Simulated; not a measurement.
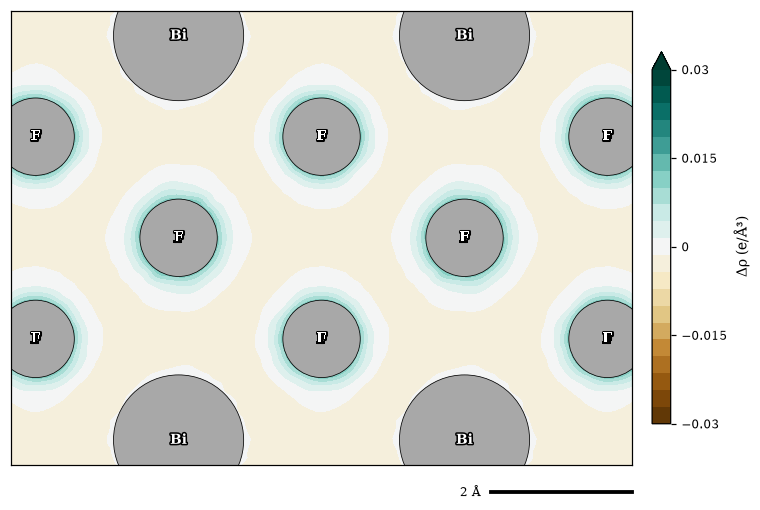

BiF$_{3}$. Difference of the valence pseudo-densities of two functionals at the same geometry, on the (11̄0) plane of the calculation cell: PBE less PBEsol.

Both computed with an electronic-structure code (plane waves, PAW), on the same k-point mesh. Grey discs cover the atomic cores.

Q: What does the difference map show?

A: Against PBEsol, PBE gives less density in the space between the atoms (−0.002 e/Å³ on average).

Of two timed runs behind this, the shorter needed 11 s of wall time and the longer 72 s, on one thread of Arm Neoverse V2 or Intel Xeon at 2.5 GHz (Skylake/Cascade Lake). Shared hosts; development build.
